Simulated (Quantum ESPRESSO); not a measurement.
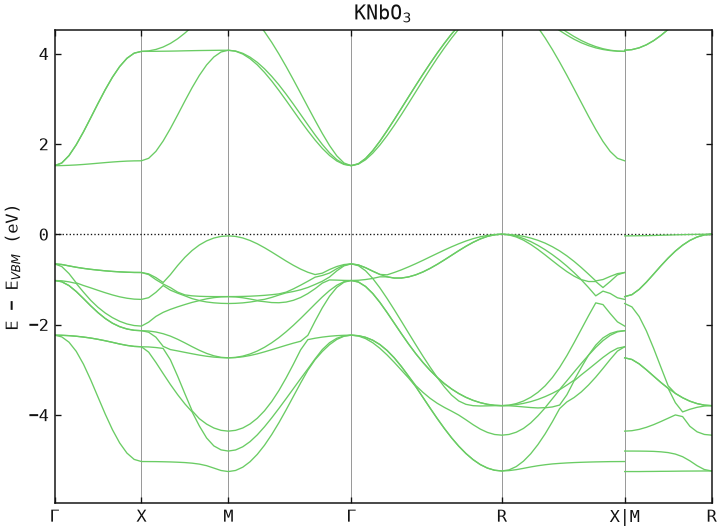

Band structure of cubic perovskite-type KNbO3, space group Pm-3m, 5 atoms in the cell (cubic a = 4.029 Å). Method: PBE, PseudoDojo 0.4.1 SR PBE standard, no spin polarisation, no spin-orbit coupling, 5×5×5 k mesh, 1143 eV cutoff (Quantum ESPRESSO 7.5). Energies are counted from the top of the valence band.

A semiconductor. The gap along this path is 1.52 eV and indirect, from the valence-band top at R to the conduction-band bottom at Γ; the smallest direct gap is 2.17 eV, at Γ. At M the top valence band lies only 0.04 eV lower. Three bands meet at the valence-band top at R: it is triply degenerate (spin aside). The direct gaps are 2.17 eV at Γ, 2.47 eV at X and 4.11 eV at M.

LDA, GGA and most meta-GGA functionals understate gaps. KNbO3 is cubic only at high temperature; at room temperature it is distorted.

Run time: the Quantum ESPRESSO run behind this (5 atoms in its input) took 8.8 min of wall time on one thread of Arm Neoverse V2. The host was shared with other jobs.
